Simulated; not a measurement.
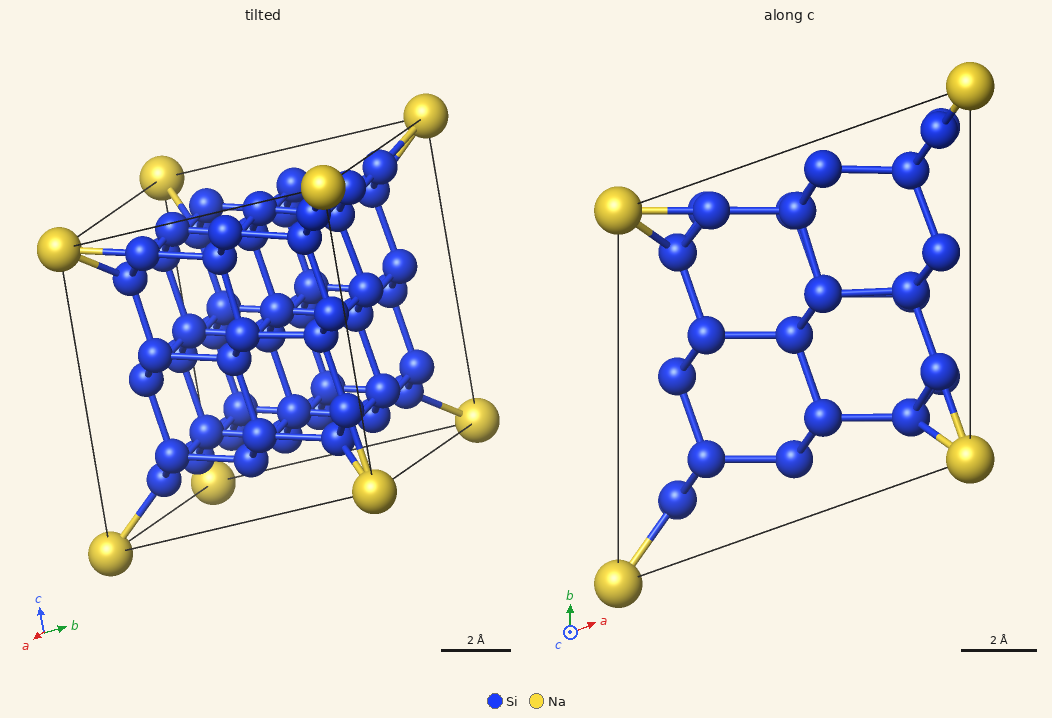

A ball-and-stick picture of a crystal structure, seen slightly off an axis and along the c axis. Lines trace the edges of the simulation cell.

Formula: NaSi$_{54}$. The symmetry is that of F-43m (No. 216), on a face-centred cubic lattice. One cell contains 1 Na, 54 Si, 55 atoms in all. Na is coordinated by ten Si at about 2.5 to 2.8 Å. Taking every contact within bonding distance, one finds Si 4 to 5 (mean 4.2). The bonds build a three-dimensional framework.

The structure was taken from a structure listed in the Materials Project, repeated into a supercell with a point defect put in. Later steps of the study changed the cell or its atoms. The program was used for an electronic-structure calculation on it.

Timing: the PBE path search behind this (55 atoms in its input) needed 2.9 min of wall time on 8 threads of AMD EPYC 9R45 (Zen 5), with a peak memory of 13 GiB. The host was shared, and the program was a development build.
